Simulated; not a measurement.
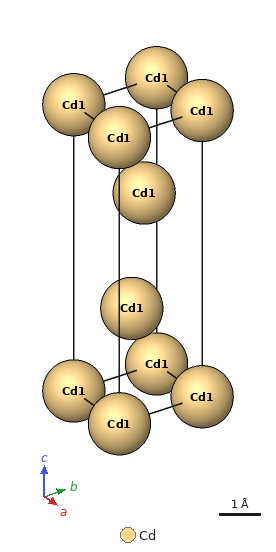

Reference structure: a symmetric starting cell of Cd. Style: spheres-only. Shown: the conventional cell (3 times the calculation's cell), slightly off an axis. Lengths and directions refer to the drawn axes.

Method: DFT PBE, scalar-relativistic, plane waves, PAW. Set-up: plane-wave cutoff 420 eV; k-point mesh 18 × 18 × 18; occupations gaussian; smearing width 0.1 eV; no spin polarisation.

The variant: The cell is strained by +8.4 % along c and −0.6 % across it (volume +7.2 %), the atoms keeping their fractional coordinates. No relaxation follows. The starting cell wasn't computed here and needn't be at equilibrium, so the pressure needn't be due to the change alone.

The input:
```yaml
crystal:
  lattice:
    - [1.5987829839, 0.9230577861, 2.6556398743]
    - [-1.5987829839, 0.9230577861, 2.6556398743]
    - [0.0, -1.8461155723, 2.6556398743]
  atoms:
    - { symbol: Cd, position: [0.0, 0.0, 0.0] }
basis:
  ecutwfc: 420
kpoints:
  mp_grid: { grid: [18, 18, 18] }
hamiltonian:
  xc: pbe
scf:
  occupations: { method: gaussian, width: 0.1 }
output:
  forces: true
  stress: true
  eigenvalues: true
```

Run as
```bash
dft run input.yaml --threads 1 --pin off --max-ram 1331MiB --backend cpu --events-out ev --progress --plain --runs-dir out
```

What is the effect?

The pressure is −1.1 GPa (not all of it need come from the change, since the unchanged cell can be under pressure at this level too). The principal stresses (compression positive) are −1.3 GPa along c and −1.1 GPa across it. All forces vanish by symmetry. Some distances before and after: Cd–Cd 3.074 → 3.234 Å, Cd–Cd 3.216 → 3.198 Å. The space group stays R-3m (No. 166).

Drawn alike, the variant:

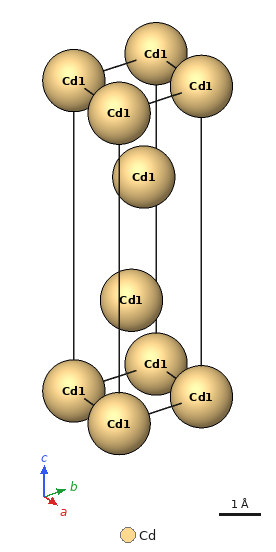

Cost: the PBE single point behind this took 19 s (wall time) on one thread (processor not recorded). The program was a development build.
